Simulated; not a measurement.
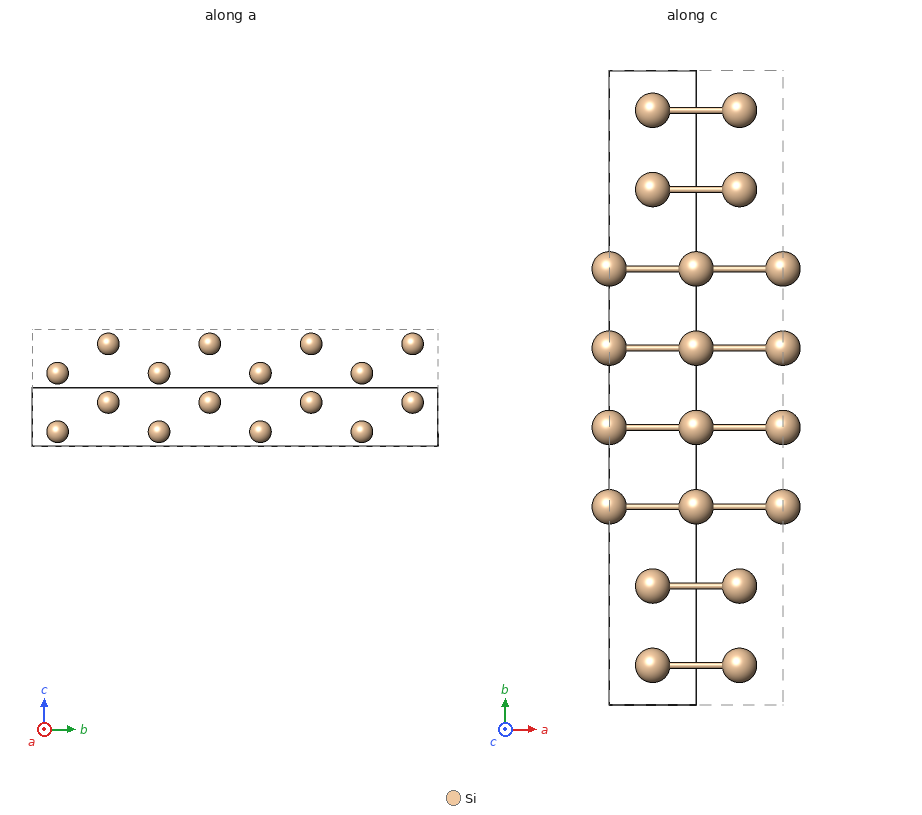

Drawn in the ball-and-stick manner and seen along the a axis and along the c axis. A block of 2×1×2 cells is shown, with one conventional unit cell in solid outline.

Si, space group Cmcm (No. 63), a = 2.49 Å, b = 18.21 Å, c = 2.63 Å, α = 90.00°, β = 90.00°, γ = 90.00°.

Results below were computed with DFT r2SCAN, scalar-relativistic, plane waves, PAW; the settings were a basis cut at 500 eV, k-points about 0.11 Å⁻¹ apart, Gaussian smearing of 0.15 eV, no spin polarisation.

Classify it as metallic or gapped, with the value.

No gap: in this calculation bands cross the Fermi level.

What is the pressure at this volume?

The computed pressure is -0.7 GPa (stretched: it would shrink). The stress isn't hydrostatic: its largest component is 2.2 GPa in size.

Origin of the cell: a structure listed in the Materials Project. The cell was then strained or its atoms displaced on purpose. The program was used for an electronic-structure calculation on it.

Run time: the r2SCAN single point behind this (4 atoms in its input) took 31 s (wall time) on 2 threads of AMD EPYC 9R45 (Zen 5), with a peak memory of 1.3 GiB. The host was shared, so the time is rough. The program was a development build.
